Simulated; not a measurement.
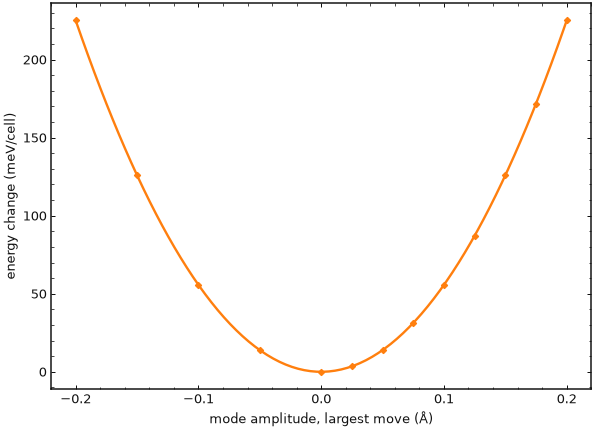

The picture above shows the energy change against mode amplitude for SnO, space group P4/nmm (No. 129).

Structure:
```
CELL_PARAMETERS angstrom
3.80538 0.00000 0.00000
0.00000 3.80538 0.00000
0.00000 0.00000 4.75319
ATOMIC_POSITIONS crystal
Sn 0.00000 0.50000 0.24240
Sn 0.50000 0.00000 0.75760
O 0.00000 0.00000 0.00000
O 0.50000 0.50000 0.00000
```

Displacement pattern for amplitude 1 (x, y, z for each atom, in the order of the cell):
| atom | x | y | z |
| --- | --- | --- | --- |
| Sn1 | −0.71 | −0.71 | 0.00 |
| Sn2 | 0.71 | 0.71 | 0.00 |
| O3 | 0.11 | −0.11 | 0.00 |
| O4 | −0.11 | 0.11 | 0.00 |

How it was computed, with an electronic-structure code: a normal mode of the cell frozen into a crystal at growing amplitude, by plane-wave density functional theory with PAW datasets, free energies less that of the undisturbed cell; scalar-relativistic. Level: PBEsol, no spin polarisation.

- wave cutoff: 420 eV
- k mesh: 12×12×10
- occupations: Gaussian
- smearing width: 0.15 eV
- k shift: (0, 0, 0) (mesh steps)
- start: relaxed

The points at mode amplitude −0.15, −0.05, 0.1 and 0.2 follow from computed ones by symmetry.

### Is the starting structure at a minimum along this coordinate?

Yes: the energy rises on both sides of the starting structure, which is therefore a minimum along this path.

### What does the calculation give for the harmonic force constant k (E = k x²/2 near the start)?

11.1 eV/Å².

### What does the calculation give for the phonon wavenumber?

113 cm⁻¹.

Cost: 9 of the runs behind this (PBEsol single point; inputs of 4 atoms) took 4.5 to 8.7 s of wall time each (median 8.1 s), on 2 threads of Intel Xeon 6975P-C (Granite Rapids). Launch command: `dft run input.yaml --threads 2 --pin off --max-ram 5120MiB --backend cpu --events-out ev --progress --plain --runs-dir out`. The hosts were shared, so the times are rough. The program was a development build.
